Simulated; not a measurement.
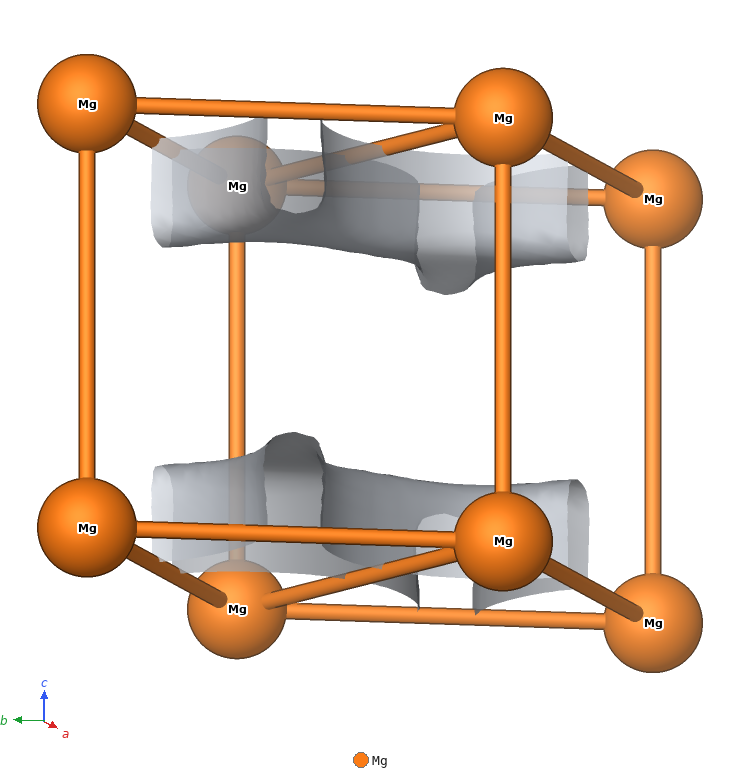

Figure 1: Mg. Isosurface of the ELF at 0.55 (grey), seen at an oblique angle. Only the valence region is drawn (cores and ρ < 0.01 e/Å³ removed). Sticks mark near contacts.

Space group P6/mmm; a structure from a database of computed crystals, not necessarily the ambient phase; changed on purpose from its base cell (strained and moved within a subgroup).

All numbers below come from DFT PBEsol, scalar-relativistic, plane waves, PAW.

Core electrons are frozen (PAW), and the valence fields are smoothed inside the atomic spheres.

Input file:

```
crystal:
  lattice:
    - [3.0635991076, 0.0, 0.0]
    - [-1.5317995539, 2.6531546542, 0.0]
    - [0.0, 0.0, 3.1494581889]
  atoms:
    - { symbol: Mg, position: [0.0, 0.0, 0.0] }
basis:
  ecutwfc: 420
kpoints:
  mp_grid: { grid: [15, 15, 12] }
hamiltonian:
  xc: pbesol
scf:
  occupations: { method: gaussian, width: 0.1 }
output:
  forces: true
  stress: true
  eigenvalues: true
  write_density: true
  write_potential: true
  elf: true
  volumetric_format: npy
```

Launched as:

```sh
dft run input.yaml --threads 1 --pin off --max-ram 1331MiB --backend cpu --events-out ev --progress --plain --runs-dir out
```

Below, planes, directions and counts refer to the conventional cell (a = 3.06 Å, b = 3.06 Å, c = 3.15 Å, α = 90.00°, β = 90.00°, γ = 120.00°).

Q: Where are the electrons localised?

A: The ELF exceeds this value in sheets that run through the cell in two directions, counted in one cell of 1 atoms. Any copies at cell faces, edges or corners count once. There are no localised bonds or lone pairs at this value.

Values along some short contacts:
Mg–Mg (3.06 Å): the ELF peaks at about 0.65 between the atoms. Mg–Mg (3.15 Å): the ELF is about 0.50 at the midpoint.

Q: Does the calculation give a band gap?

A: It is gapless in this calculation (a metal or semimetal).

The PBEsol single point behind this took 6.2 s on one thread (processor not recorded). The program was a development build.
